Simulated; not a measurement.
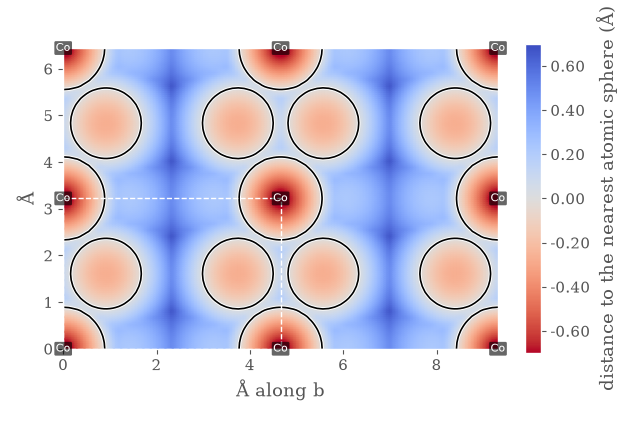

Map of the distance to the nearest atomic sphere in CoF$_{2}$ (P4_2/mnm, No. 136), computed on the section x = 0.000 (parallel to b and c; the dashed line is one cell). The black line marks the spheres' surfaces; positive values are empty space; unlabelled circles belong to atoms above or below the section.

Atoms are hard spheres with Shannon crystal radii (six-coordinate where tabulated): Co 0.89 Å, F 1.19 Å.

The cell is taken from the geometry relaxed at fixed volume with DFT PBE, scalar-relativistic, plane waves, PAW.

```
Co F
1.0
     4.65806    0.00000    0.00000
     0.00000    4.65806    0.00000
     0.00000    0.00000    3.22129
Co F
2 4
Direct
  0.00000 0.00000 0.00000
  0.50000 0.50000 0.50000
  0.30333 0.30333 0.00000
  0.19667 0.80333 0.50000
  0.69667 0.69667 0.00000
  0.80333 0.19667 0.50000
```

Question: Where is the largest hole in this section, and how large is it?

Answer: At 0.000, 0.500, 0.250 (fractional), where the distance reaches 0.68 Å; it is enclosed by 4 F in a tetrahedral arrangement. It is the largest hole of the crystal.

Question: How much of the crystal lies outside the spheres?

Answer: About 51 % of the cell's volume, and 59 % of this section's area.

Question: What can pass through?

Answer: The largest sphere that fits anywhere has a diameter of 1.35 Å; the largest that can travel through the crystal, about 1.2 Å.

The PBE fixed-volume relaxation behind this (6 atoms in its input) took 65 s of wall time on one thread of AMD EPYC 9R45 (Zen 5). Launch command: `dft run input.yaml --threads 1 --pin off --max-ram 2560MiB --backend cpu --events-out ev --progress --plain --runs-dir out`. The host was shared, so the time is rough. The program was a development build.
